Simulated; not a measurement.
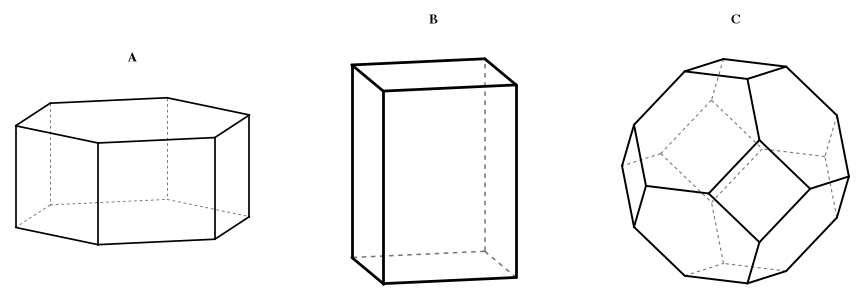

First Brillouin zones computed for the structures below (computed or model cells, partly hypothetical), each scaled to its frame and seen from the same direction (third Cartesian axis up).

**Match each zone to its crystal.**
1. FeN, No. 216, F-43m, a = 4.14 Å, b = 4.14 Å, c = 4.14 Å, α = 90.00°, β = 90.00°, γ = 90.00°
2. LiVS2, No. 164, P-3m1, a = 3.41 Å, b = 3.41 Å, c = 5.92 Å, α = 90.00°, β = 90.00°, γ = 120.00°
3. RhO2, P4₂/mnm, No. 136, a = 4.42 Å, b = 4.42 Å, c = 3.07 Å, α = 90.00°, β = 90.00°, γ = 90.00°

A is 2 (primitive hexagonal, a hexagonal prism); B is 3 (primitive tetragonal, a parallelepiped); C is 1 (face-centred cubic, a truncated octahedron).

Cost: 3 timed runs behind this (inputs of 2 to 6 atoms) took 36 to 90 s of wall time each, on one thread of Arm Neoverse V1 or Arm Neoverse V2. The hosts were shared, so the times are rough. The program was a development build.
